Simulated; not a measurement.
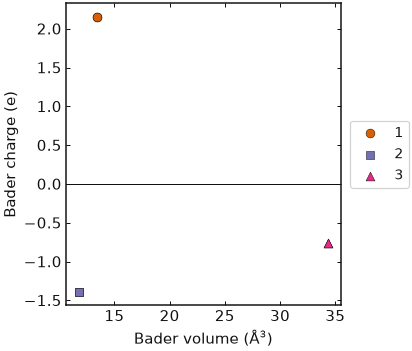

Bader charges of the atoms (positive: electrons lost), against the volumes of their basins.

The material is YbBrO, space group P4/nmm, 6 atoms in the cell.

DFT with r2SCAN, PAW plane waves, Ueff = 5.67 eV on Yb f, spin-polarised, 5×5×2 k mesh, 500 eV cutoff, Fermi-Dirac smearing of 0.1 eV.

Which number is which element?

1 is Yb; 2 is O; 3 is Br. The Bader charges are Yb +2.15 e, Br −0.76 e and O −1.39 e.

Spin-orbit coupling is left out, which matters for Yb.

The run behind this (6 atoms in its input) took 51 s of wall time on one thread (processor not recorded). The program was a development build.
